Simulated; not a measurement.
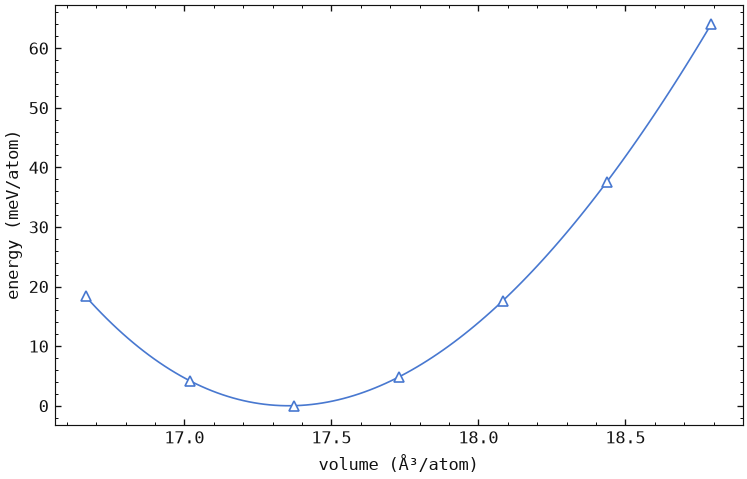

The picture above shows the energy against volume for Nb₃Au, space group Pm-3n (No. 223).

Starting cell:
```cif
data_structure
_symmetry_space_group_name_H-M 'P 1'
_symmetry_Int_Tables_number 1
_cell_length_a 5.2150
_cell_length_b 5.2150
_cell_length_c 5.2150
_cell_angle_alpha 90.000
_cell_angle_beta 90.000
_cell_angle_gamma 90.000
_cell_volume 141.83
loop_
_atom_site_label
_atom_site_type_symbol
_atom_site_fract_x
_atom_site_fract_y
_atom_site_fract_z
_atom_site_occupancy
Au1 Au 0.50000 0.50000 0.50000 1
Au2 Au 0.00000 0.00000 0.00000 1
Nb1 Nb 0.00000 0.50000 0.25000 1
Nb2 Nb 0.00000 0.50000 0.75000 1
Nb3 Nb 0.50000 0.25000 0.00000 1
Nb4 Nb 0.75000 0.00000 0.50000 1
Nb5 Nb 0.50000 0.75000 0.00000 1
Nb6 Nb 0.25000 0.00000 0.50000 1
```

How it was computed, with an electronic-structure code: plane-wave DFT, no spin polarisation; energies at scaled volumes of the given cell, shape and fractions fixed, counted from the fit's minimum, third-order Birch-Murnaghan fit. Level: PBEsol.

k mesh 5×5×5; occupations Fermi–Dirac; smearing width 0.05 eV; potentials built-in PAW; wave cutoff 420 eV; density cutoff 1680 eV.

This calculation gives: equilibrium volume 17.36 Å³/atom and bulk modulus 199 GPa.

Now the level changes from PBEsol to r2SCAN. The second calculation uses wave cutoff 500.0 eV. Predict the effect.

The equilibrium volume rises from 17.36 to 17.79 Å³/atom (+2.5 %) and the bulk modulus falls from 199 to 191 GPa (−4.0 %).

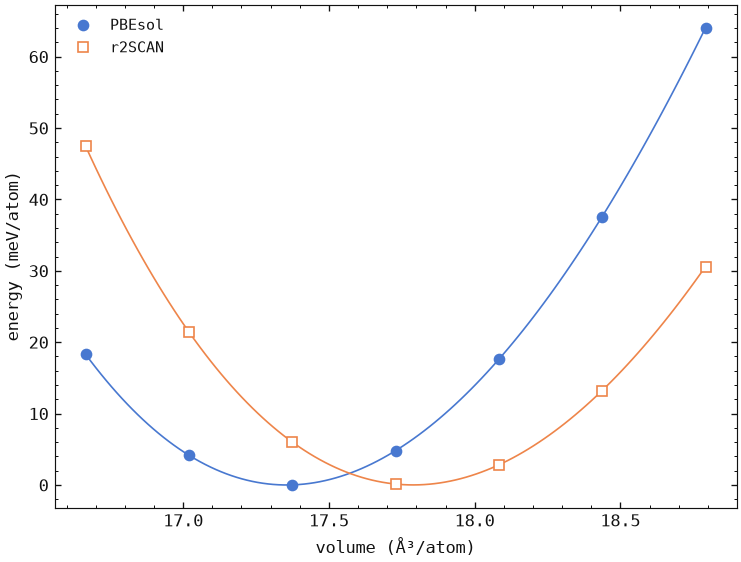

The two results together.

For both, limits of the calculation: spin-orbit coupling left out, heavy elements.

V0 and the bulk modulus come from third-order Birch–Murnaghan fits.

Wall-clock times with 8 atoms in the input: PBEsol single point (7 runs), 1.7 to 2.5 s each; r2SCAN single point (7 runs), 4.3 to 6.2 s each; PBEsol equation of state, 15 s; r2SCAN equation of state, 35 s. They ran on 4 threads of Arm Neoverse V1. Each time covers all that its run computed. The hosts were shared with other jobs. The program was a development build.
